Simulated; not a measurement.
**Run report: TiC, geometry relaxation (part 1 of 3)**

The run: geometry relaxation of TiC (12 atoms in the cell). Method and program: DFT PBE, scalar-relativistic, plane waves, PAW, no spin polarisation.

The structure derives from an entry of the Crystallography Open Database. It belongs to a series of runs on one base structure; here: wire along [1 1 1], 12 atoms a period.

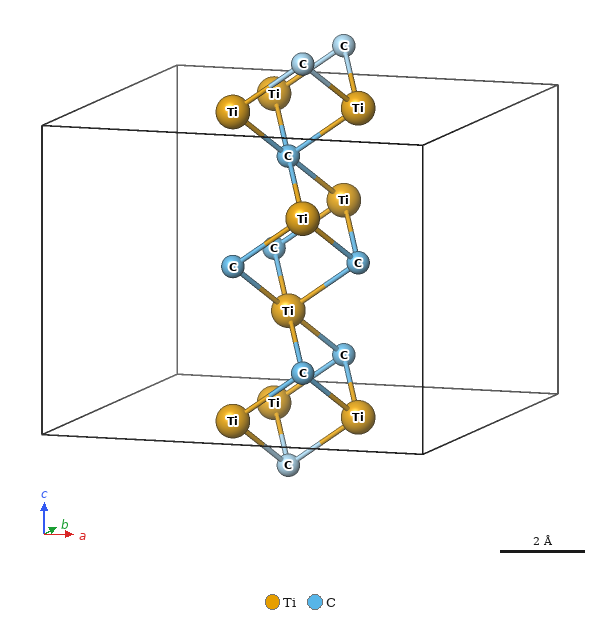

**Figure 1.** The input geometry (ball-and-stick view of the cell of the calculation, with the vacuum cut short, seen slightly off an axis; neighbours outside the cell are drawn fainter).

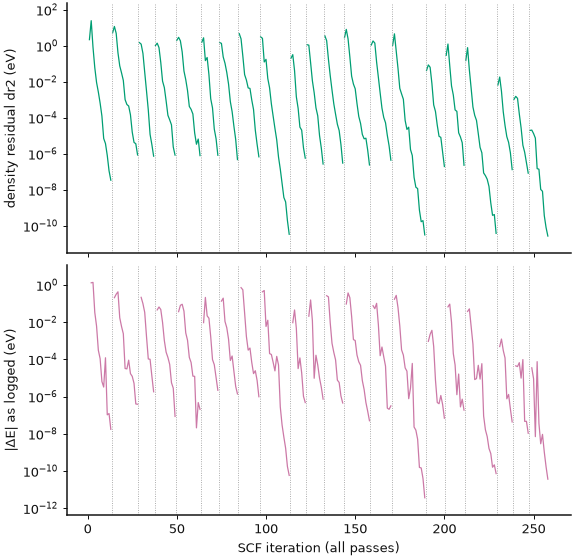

**Figure 2.** Convergence of the self-consistent field: density residual dr2 and size of the energy change against the SCF iteration. The dotted lines part the SCF passes of the relaxation: geometry steps, rejected trials and re-solves on a re-selected basis. The 21 passes take 9 to 19 iterations each, 258 in all.

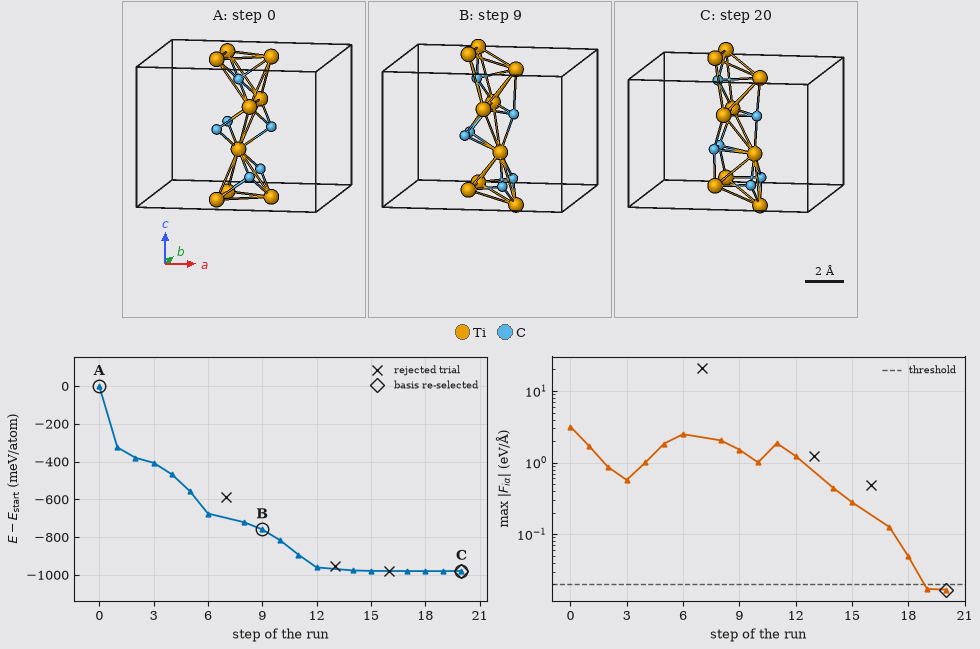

**Figure 3.** Frames of the relaxation (ball-and-stick view of the cell of the calculation, with the vacuum cut short, seen slightly off an axis) above the curves, on which the letters mark them (the first geometry is step 0 here and step 1 in the log).

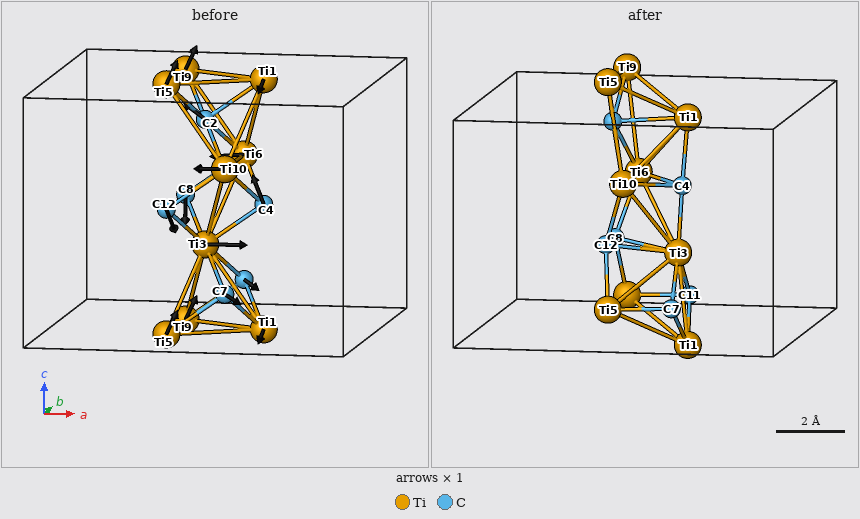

**Figure 4.** Before (left) and after (right) the relaxation, at one scale (ball-and-stick view of the cell of the calculation, with the vacuum cut short, seen slightly off an axis). The black arrows give the displacements (without the part carried along by the change of the cell), at true length. Ti3 moves most relative to the cell: 1.30 Å. By element the largest moves are Ti 1.30 Å, C 1.17 Å. Along the periodic axis the drawn cell goes c 7.505 → 6.827 Å (−9.0 %). Distances before and after: C8–Ti9 3.752 → 2.009 Å, Ti1–C4 3.752 → 2.058 Å, C8–C12 3.064 → 1.457 Å, Ti6–Ti10 3.064 → 2.492 Å. New near contacts form: C8–C12 (3.06 → 1.46 Å), C8–Ti9 (3.75 → 2.01 Å), Ti1–C4 (3.75 → 2.06 Å), Ti5–C12 (3.75 → 2.01 Å). Among the angles that change: Ti5–C2–Ti6 180.0° → 158.6°, Ti6–C2–Ti10 90.0° → 70.4°, Ti6–C4–Ti10 90.0° → 77.2°. Over 19 geometry steps the energy falls by 980 meV per atom. Largest force component: 3.2 eV/Å at the start, 0.017 eV/Å at the end. The line search rejected the trial steps at points 7, 13, 16 (counted from 0) and went back. A last SCF at the same geometry on a re-selected plane-wave basis shifts the energy by +0.9 meV per atom. (Atoms are counted from 1 in the order of the input.)

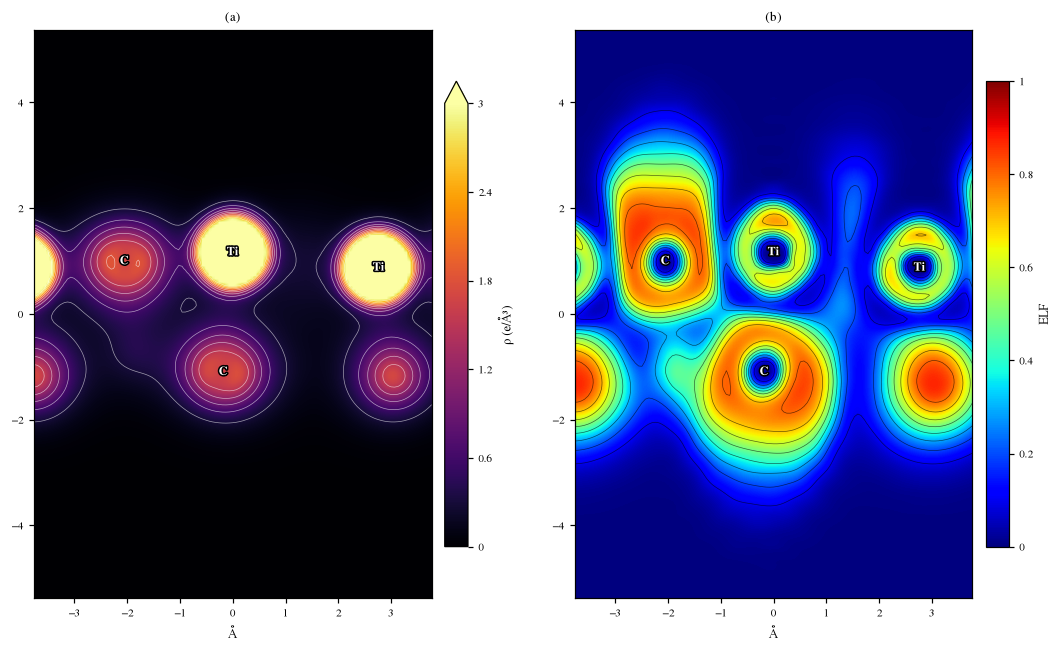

**Figure 5.** (a) valence electron density; (b) ELF on the (010) plane of the calculation cell, a cut from vacuum to vacuum. Atoms in the plane: Ti and C. Ti–C (2.06 Å): ρ is about 0.63 e/Å³ halfway; the ELF is about 0.30 at the midpoint. The density dies away to nearly zero in the vacuum. The strong features right at Ti lie inside the PAW spheres (semicore, d or f shells) and say nothing about bonding. In a PAW calculation such maps are meaningful between the atoms, not at the nuclei.

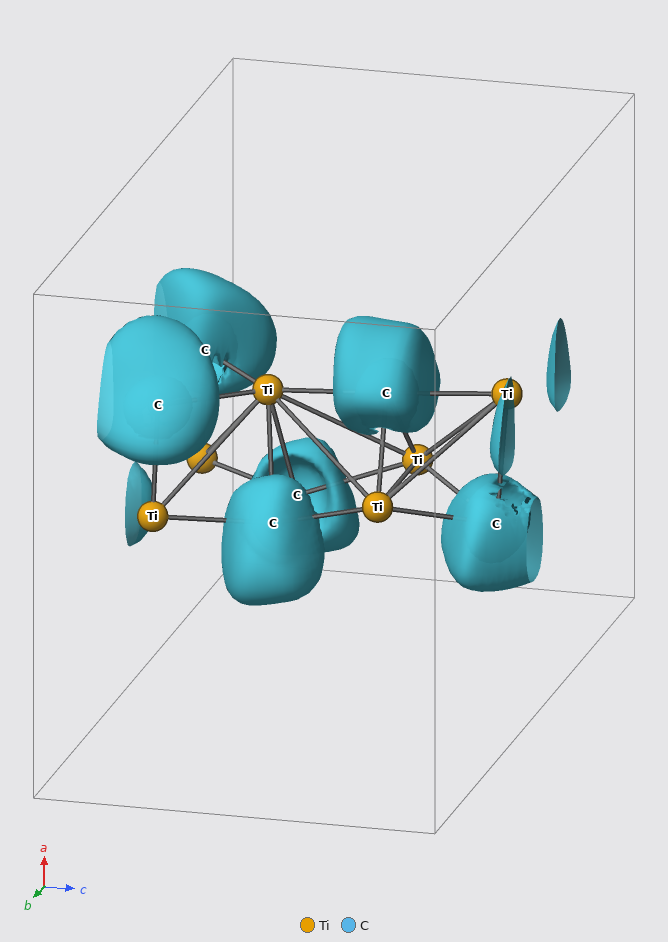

**Figure 6.** Isosurface of the ELF at 0.75 (cyan), seen from the side, at a tilt. Core shells and regions of very low density are left out. Sticks mark near contacts. Counts are for one cell; the picture repeats the cell along the surface.  Values along some short contacts: C–C (1.46 Å): the ELF peaks at about 0.85 between the atoms (localised, shared-pair bonding). Ti–C (1.91 Å): the ELF is about 0.40 at the midpoint.

The input that produced these results follows, with the program's output.

The input
```yaml
crystal:
  lattice:
    - [11.7, 0.0, 0.0]
    - [0.0, 12.4, 0.0]
    - [0.0, 0.0, 7.5046669291]
  atoms:
    - { symbol: Ti, position: [0.6133889076, 0.5, 0.0] }
    - { symbol: C, position: [0.4622036975, 0.5, 0.8333333333] }
    - { symbol: Ti, position: [0.4622036975, 0.5, 0.3333333333] }
    - { symbol: C, position: [0.6133889076, 0.5, 0.5] }
    - { symbol: Ti, position: [0.3866110924, 0.3764609901, 0.0] }
    - { symbol: Ti, position: [0.5377963025, 0.6235390099, 0.6666666667] }
    - { symbol: C, position: [0.5377963025, 0.3764609901, 0.1666666667] }
    - { symbol: C, position: [0.3866110924, 0.6235390099, 0.5] }
    - { symbol: Ti, position: [0.3866110924, 0.6235390099, 0.0] }
    - { symbol: Ti, position: [0.5377963025, 0.3764609901, 0.6666666667] }
    - { symbol: C, position: [0.5377963025, 0.6235390099, 0.1666666667] }
    - { symbol: C, position: [0.3866110924, 0.3764609901, 0.5] }
basis:
  ecutwfc: 420
kpoints:
  mp_grid: { grid: [1, 1, 7] }
hamiltonian:
  xc: pbe
scf:
  occupations: { method: gaussian, width: 0.05 }
output:
  forces: true
  stress: true
  eigenvalues: true
  populations: true
  write_density: true
  write_potential: true
  elf: true
  volumetric_format: npy
relax:
  adjacent_minimum: "off"
  f_tol: 0.02
  max_steps: 45
  cell: { fix: [a, b, alpha, beta, gamma], stress_tol: 0.03 }
```

Run as:
```bash
dft run input.yaml --threads 4 --pin off --max-ram 11264MiB --backend cpu --events-out ev --progress --plain --runs-dir out
```

Output
```
Engine: dft, x86_64-unknown-linux-gnu
Pseudopotentials: kind: paw
Pseudopotential: Ti, paw, valence charge 12, recommended cutoff 420 eV (normal), Ti.paw
Pseudopotential: C, paw, valence charge 4, recommended cutoff 420 eV (normal), C.paw
Functional definition: PBE
  parameter kappa = 0.804
  parameter beta = 0.06672455060314922
  exchange = pbe_x(kappa = kappa, mu = beta*pi^2/3)
  correlation = pbe_c(beta = beta)
Crystal: 12 atoms, lattice volume = 1088.777 Å³
Basis set: ecut = 420 eV, 21291 PW (Γ), exchange–correlation on 160×180×108 points (8 copies of the dense FFT grid, shifted against one another)
Bands: 60, of which v1, the nominal top of the filled ones, is band 48 counted from 1 (47 counted from 0)
Symmetry: 2 space group operations
Space group: Pm (ITA 6), of the structure as read, at distance tolerance 1.0e-4 Å
k-points: 4 of 7 (time reversal used)
Non-local potential: Ti, projectors of the file, l = 0: 3, l = 1: 2, l = 2: 3, l = 3: 1
Non-local potential: C, projectors of the file, l = 0: 2, l = 1: 2, l = 2: 1
PAW form: soft (Blöchl's): semilocal exchange-correlation on the pseudo side does not see the compensation charge
PAW one-centre angular grid: Ti, 590 points (default); XC on 64 Gauss nodes
PAW one-centre angular grid: C, 110 points (default); XC on 64 Gauss nodes
Initial density: superposition of atomic densities (neutral atoms: chi_scale 0, normalization atom), corrected by the library's trained network
Initial wavefunctions: pseudopotential atomic-orbital guess
Functional: x = pbe(κ = 0.804, μ = 0.2195149727645171), c = pbe(β = 0.06672455060314922)
SCF iter   1: F=—  HF=-16483.302687 eV  |F-HF|=—  |Δ(HF+E_count)|=         —  Δρ=9.80e-3  dr2=2.20e0  ethr=1.77e-3  ⟨swp⟩=12.2  Hψ=1219  notcnv=0
preconditioner: auto → Resta (q_TF=auto, 1.820 Å⁻¹)  ε∞=4.6  [insulator: Δε(μ)=0.182 eV  Ē_g=4.124 eV  σ=0.050 eV  W_gap=0.99  n_scr=112 (ndim 8)  ℏωp=7.8 eV  f_vac=0.713  D(μ)=0.49/eV (n_scr^D=0)  ε∞_Penn≈4.6  vacuum switching on, ρ_ref=1.2e-3 e/Å³]
SCF iter   2: F=—  HF=-16484.619062 eV  |F-HF|=—  |Δ(HF+E_count)|=    1.32e0  Δρ=2.86e-2  dr2=2.49e1  ethr=1.77e-3  ⟨swp⟩=4.0  Hψ=412  notcnv=0  defer=20  recentre
preconditioner: auto → LDOS  [metal: Δε(μ)=0.019 eV  Ē_g=4.392 eV  σ=0.050 eV  W_gap=0.21  n_scr=112 (ndim 8)  ℏωp=7.8 eV  f_vac=0.712  D(μ)=25.99/eV (n_scr^D=170)  β→1.0]
SCF iter   3: F=—  HF=-16483.233108 eV  |F-HF|=—  |Δ(HF+E_count)|=    1.39e0  Δρ=6.20e-3  dr2=8.41e-1  ethr=1.77e-3  ⟨swp⟩=3.8  Hψ=647  notcnv=0  defer=10
SCF iter   4: F=—  HF=-16483.199140 eV  |F-HF|=—  |Δ(HF+E_count)|=   3.40e-2  Δρ=2.22e-3  dr2=6.23e-2  ethr=8.76e-4  ⟨swp⟩=2.0  Hψ=252  notcnv=0  defer=14
SCF iter   5: F=—  HF=-16483.205333 eV  |F-HF|=—  |Δ(HF+E_count)|=   6.19e-3  Δρ=7.98e-4  dr2=9.26e-3  ethr=6.49e-5  ⟨swp⟩=2.2  Hψ=329  notcnv=0  defer=14
SCF iter   6: F=—  HF=-16483.205022 eV  |F-HF|=—  |Δ(HF+E_count)|=   3.11e-4  Δρ=3.64e-4  dr2=2.71e-3  ethr=9.65e-6  ⟨swp⟩=2.0  Hψ=324  notcnv=0  defer=14
SCF iter   7: F=—  HF=-16483.205132 eV  |F-HF|=—  |Δ(HF+E_count)|=   1.10e-4  Δρ=1.69e-4  dr2=6.59e-4  ethr=2.82e-6  ⟨swp⟩=2.0  Hψ=292  notcnv=0  defer=14
SCF iter   8: F=—  HF=-16483.205138 eV  |F-HF|=—  |Δ(HF+E_count)|=   6.50e-6  Δρ=8.45e-5  dr2=1.26e-4  ethr=6.86e-7  ⟨swp⟩=2.0  Hψ=273  notcnv=0  defer=14
SCF iter   9: F=—  HF=-16483.205142 eV  |F-HF|=—  |Δ(HF+E_count)|=   3.27e-6  Δρ=2.21e-5  dr2=7.15e-6  ethr=1.32e-7  ⟨swp⟩=2.0  Hψ=309  notcnv=0  defer=14
SCF iter  10: F=—  HF=-16483.205019 eV  |F-HF|=—  |Δ(HF+E_count)|=   1.23e-4  Δρ=1.39e-5  dr2=3.75e-6  ethr=7.45e-9  ⟨swp⟩=2.0  Hψ=334  notcnv=0  defer=14
SCF iter  11: F=—  HF=-16483.205019 eV  |F-HF|=—  |Δ(HF+E_count)|=   1.05e-7  Δρ=6.35e-6  dr2=8.18e-7  ethr=3.90e-9  ⟨swp⟩=2.0  Hψ=285  notcnv=0  defer=14
SCF iter  12: F=—  HF=-16483.205019 eV  |F-HF|=—  |Δ(HF+E_count)|=   1.23e-7  Δρ=2.56e-6  dr2=1.15e-7  ethr=8.52e-10  ⟨swp⟩=2.0  Hψ=250  notcnv=0  defer=14
SCF iter  13: F=-16483.205019 eV  HF=-16483.205019 eV  |F-HF|=2.40e-8  |Δ(HF+E_count)|=   1.74e-8  Δρ=1.24e-6  dr2=3.45e-8  ethr=1.04e-10  ⟨swp⟩=23.8  Hψ=1737  notcnv=0
SCF 1 converged in 13 iterations: F = -16483.205019 eV  dr2 = 3.45e-8
  greatest PAW one-centre occupation: 0.999 electrons in one spin orbital (limit 2), on the Ti atom at site 2 (counted from 0), in its partial waves of l = 0
relax step   1: F+E_penalty+E_count = -16483.20501904 eV  Δ(F+E_penalty+E_count) = +0.000e0 eV  max|allowed force component| = 3.187e0 eV/Å  Δτ_max = 0.0000 Å  P = -3.502 GPa  Ω = 1088.777 Å³  fix = [a, b, alpha, beta, gamma]  reactions: a -3.557, b -3.151 GPa; beta +0.300 GPa/rad  (13 SCF iters, dr2 threshold 1.00e-7 eV, accepted)
Crystal: 12 atoms, lattice volume = 1069.894 Å³
Basis set: ecut = 420 eV, 20915 PW (Γ), exchange–correlation on 160×180×108 points (8 copies of the dense FFT grid, shifted against one another)
Initial density: handed on by an earlier stage of this run
Initial wavefunctions: those handed on with the density
```

Timing: the PBE cell relaxation behind this (12 atoms in its input) needed 2.8 min on 4 threads of Intel Xeon Platinum 8488C (Sapphire Rapids), with a peak memory of 1.7 GiB. The host was shared with other jobs. The program was a development build.
